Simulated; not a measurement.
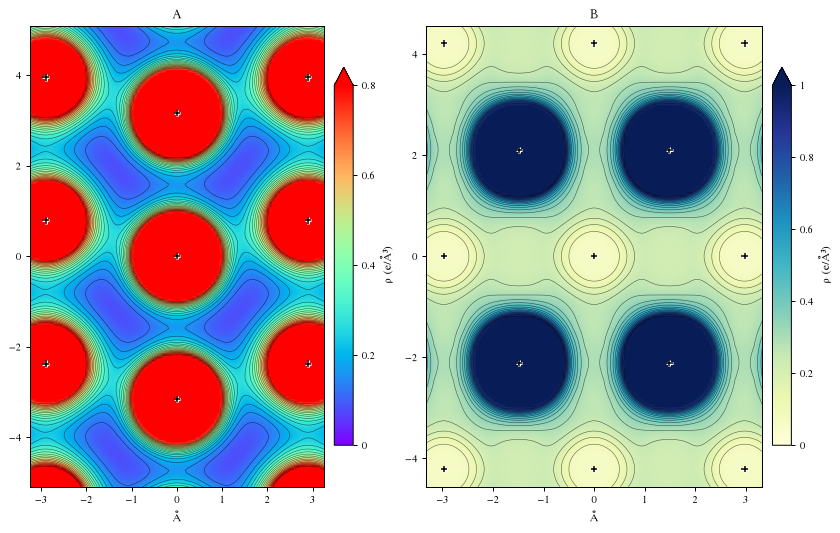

The valence charge density (pseudo) of 2 systems, each on a plane through atoms (crosses mark nuclei in the plane).

All numbers below come from DFT PBEsol, scalar-relativistic, plane waves, PAW.

System 1: AlRu, the (110) plane of the conventional cell. Space group Pm-3m; computed without spin polarisation.

```
CELL_PARAMETERS angstrom
2.97641 0.00000 0.00000
0.00000 2.97641 0.00000
0.00000 0.00000 2.97641
ATOMIC_POSITIONS crystal
Al 0.00000 0.00000 0.00000
Ru 0.50000 0.50000 0.50000
```

System 2: HgTe, the (010) plane of the conventional cell. Space group I-4m2; a structure from a database of computed crystals, not necessarily the ambient phase.

**Which map belongs to which system?**

Panel A is system 2, HgTe: the plane holds Hg and Te. Hg–Te (3.01 Å): ρ at the midpoint is about 0.27 e/Å³. Panel B is system 1, AlRu: the plane holds Al and Ru. Al–Ru (2.58 Å): ρ is about 0.37 e/Å³ halfway.

Wall times with 2 atoms in the input: PBEsol single point, 17 s on one thread of Arm Neoverse V1; PBEsol cell relaxation, 3.7 min on one thread of Arm Neoverse V2. This isn't a like-for-like benchmark. The hosts were shared, so the times are rough. The program was a development build.
